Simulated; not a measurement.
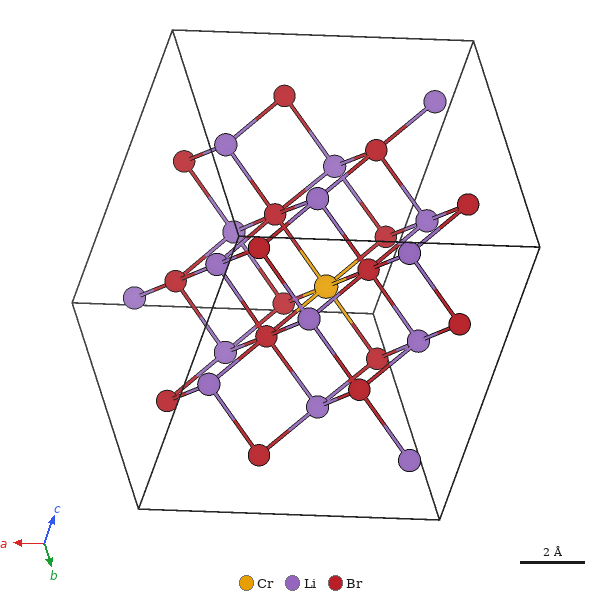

Ball-and-stick drawing of the structure, looking from a general direction. Atoms at the boundary of the supercell (the box) are drawn once for each face, edge or corner they touch. The host is LiBr, in a cell of 32 sites, and the cell is neutral.

**Describe the defect.**

Chromium on a lithium site (a substitutional impurity). It is bonded to six Br in an octahedral arrangement at about 2.8 Å.

Level of theory and settings: DFT PBE, scalar-relativistic, plane waves, PAW, plane waves to 420 eV, k-points on a 2×2×2 grid, Gaussian smearing of 0.01 eV, collinear spins.

**Is there a net moment in the defective cell?**

Yes, a net moment of 5.0 μB per cell in this solution.

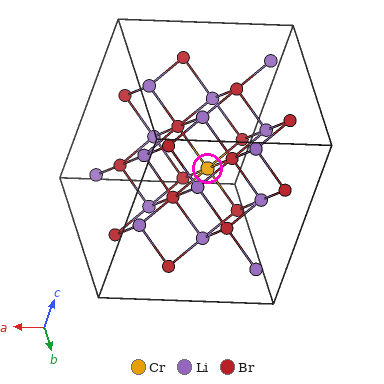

The same cell with a ring at the defect's site.

The atoms were relaxed in the host's cell with the program, DFT PBE, scalar-relativistic, plane waves, PAW.

The PBE relaxation behind this (32 atoms in its input) took 31 s on 4 threads of Arm Neoverse V1, with a peak memory of 1.8 GiB. Launch command: `dft run input.yaml --threads 4 --pin off --max-ram 6144MiB --backend cpu --events-out ev --progress --plain --runs-dir out`. The machine was shared, and the program was a development build.
